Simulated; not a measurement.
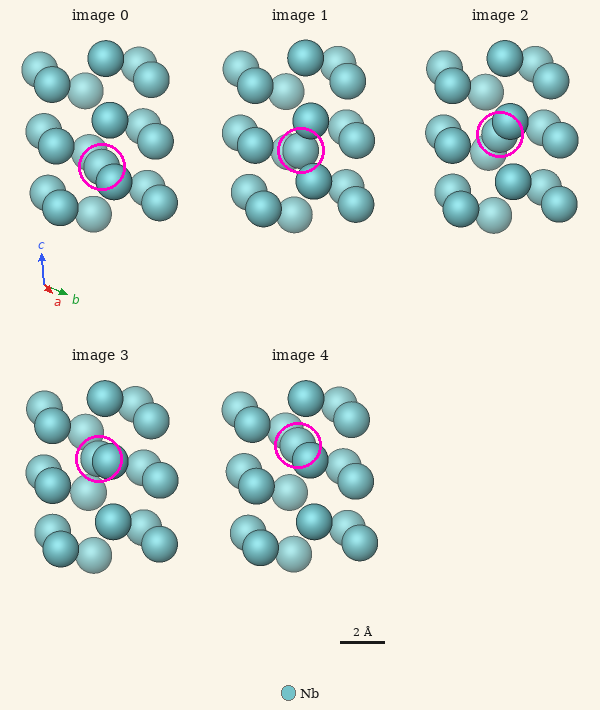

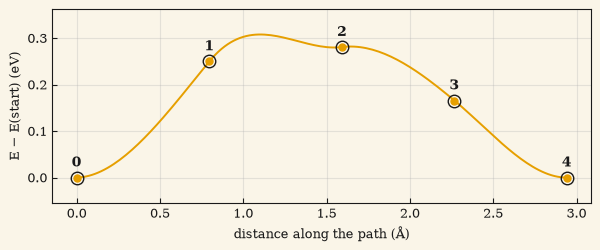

NEB run on a defect cell of composition Nb with a Nb vacancy (7 atoms in the cell). Images are numbered from 0 (start) to 4 (end). The picture is a spheres-only view of the atoms within 4.4 Å of the middle of the path, seen slightly off an axis. The moving atom is ringed, with any periodic copies.

All numbers below come from DFT, PAW plane waves, PBE.

The input:
```yaml
crystal:
  lattice:
    - [-3.275556, 3.275556, 3.275556]
    - [3.275556, -3.275556, 3.275556]
    - [3.275556, 3.275556, -3.275556]
  atoms:
    - { symbol: Nb, position: [-0.00586111, -0.00314313, -0.00308868] }
    - { symbol: Nb, position: [-0.00415681, 0.49727458, -0.0052882] }
    - { symbol: Nb, position: [0.00319097, 0.50480332, 0.50543957] }
    - { symbol: Nb, position: [0.50538057, -0.00065906, -0.00307153] }
    - { symbol: Nb, position: [0.50099924, -0.00031075, 0.49881307] }
    - { symbol: Nb, position: [0.49885414, 0.50383951, 0.00256397] }
    - { symbol: Nb, position: [0.49559635, 0.49414134, 0.49562074] }
kpoints:
  mp_grid: { grid: [3, 3, 3] }
magnetization:
  spin_polarized: false
scf:
  occupations: { method: gaussian, width: 0.1 }
hamiltonian:
  pseudopotentials: { kind: paw }
  xc: pbe
basis:
  ecutwfc: 420
neb:
  images: 3
  relax_end_points: true
  climbing: true
  f_tol: 0.05
  max_iterations: 40
  order_check: false
  final_atoms:
    - { symbol: Nb, position: [0.00488074, 0.01189028, 0.50455805] }
    - { symbol: Nb, position: [-0.00415681, 0.49727458, -0.0052882] }
    - { symbol: Nb, position: [0.00319097, 0.50480332, 0.50543957] }
    - { symbol: Nb, position: [0.50538057, -0.00065906, -0.00307153] }
    - { symbol: Nb, position: [0.50099924, -0.00031075, 0.49881307] }
    - { symbol: Nb, position: [0.49885414, 0.50383951, 0.00256397] }
    - { symbol: Nb, position: [0.49559635, 0.49414134, 0.49562074] }
```

Run as
```bash
dft run input.yaml --threads 4 --pin off --max-ram 8192MiB --backend cpu --events-out ev --progress --plain --runs-dir out
```

Read off the barrier and say what moves.

Answer. The barrier is about 0.281 eV in both directions, with image 2 at the top; the ends have the same energy. It is a vacancy jump: a nearby atom moves into the empty site and leaves its own site empty. A Nb atom travels furthest, 2.83 Å from end to end, along +c, on a straight line. At the highest image its nearest neighbour (Nb) is 2.72 Å away, against 2.84 Å at the start, and the surrounding atoms stand up to 0.23 Å off the mean of their end positions. The band is converged.

Limits of the set-up: the periodic images lie only 5.7 Å apart, so the values are limited by the cell's size.

The run behind this (7 atoms in its input) needed 85 s of wall time on 4 threads of Arm Neoverse V1, with a peak memory of 0.81 GiB. The host was shared, so the time is rough. The program was a development build.
